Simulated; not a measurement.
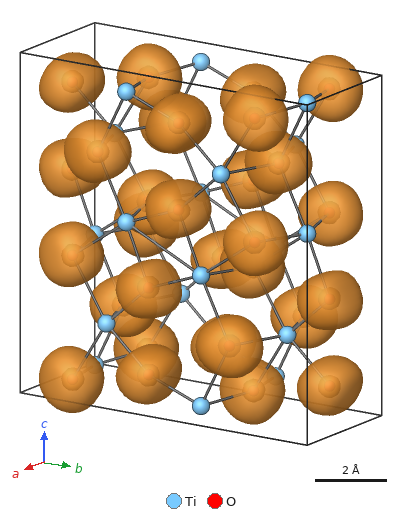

*Ti3O5. Isosurface of the ELF at 0.65 (orange), seen at an oblique angle. Core shells and regions of very low density are left out. Sticks mark near contacts.*

Space group Cmcm; a cell that goes back to a database of computed crystals (as listed there, or changed since), not necessarily the ambient phase; not relaxed (largest force 0.3 eV/Å); computed pressure about −3 GPa in this cell; computed without spin polarisation.

The calculation used an electronic-structure code, DFT, r2SCAN, plane-wave PAW, default files, scalar-relativistic, frozen cores.

In a PAW calculation such maps are meaningful between the atoms, not at the nuclei.

```
Ti O
1.0
     3.77145    0.00000    0.00000
     0.00000    9.82814    0.00000
     0.00000    0.00000   10.01151
Ti O
12 20
Direct
  0.00000 0.30059 0.25000
  0.50000 0.80059 0.25000
  0.00000 0.69941 0.75000
  0.50000 0.19941 0.75000
  0.00000 0.63015 0.05809
  0.50000 0.13015 0.05809
  0.00000 0.36985 0.94191
  0.50000 0.86985 0.94191
  0.00000 0.36985 0.55809
  0.50000 0.86985 0.55809
  0.00000 0.63015 0.44191
  0.50000 0.13015 0.44191
  0.00000 0.27087 0.75000
  0.50000 0.77087 0.75000
  0.00000 0.72913 0.25000
  0.50000 0.22913 0.25000
  0.00000 0.55206 0.87741
  0.50000 0.05206 0.87741
  0.00000 0.44794 0.12259
  0.50000 0.94794 0.12259
  0.00000 0.44794 0.37741
  0.50000 0.94794 0.37741
  0.00000 0.55206 0.62259
  0.50000 0.05206 0.62259
  0.00000 0.18271 0.43224
  0.50000 0.68271 0.43224
  0.00000 0.81729 0.56776
  0.50000 0.31729 0.56776
  0.00000 0.81729 0.93224
  0.50000 0.31729 0.93224
  0.00000 0.18271 0.06776
  0.50000 0.68271 0.06776
```

Question: Where are the electrons localised?

Answer: The surface consists of 20 regions wrapped around O (the valence shell of each), counted in one cell of 32 atoms. Regions shared between cells count once. Profiles from the grid: Ti–O (1.90 Å): the ELF peaks at about 0.80 in the valence shell of O, 0.6 Å from its nucleus, and is about 0.20 at the midpoint (no shared electron pair shows on this line). Ti–Ti (2.81 Å): the ELF is about 0.15 at the midpoint: no shared electron pair shows on this line.

Question: Metal or insulator at this level of theory?

Answer: It has no gap at the Fermi level in this calculation; for some compounds with open d or f shells that is a failure of the functional, or of the magnetic order tried, and not a property.

Time and hardware: the run behind this (16 atoms in its input) took 1.7 min of wall time on one thread of Intel Xeon 6975P-C (Granite Rapids), with a peak memory of 1.5 GiB. The command was `dft run input.yaml --threads 1 --pin off --max-ram 3072MiB --backend cpu --events-out ev --progress --plain --runs-dir out`. The host was shared, so the time is rough. The program was a development build.
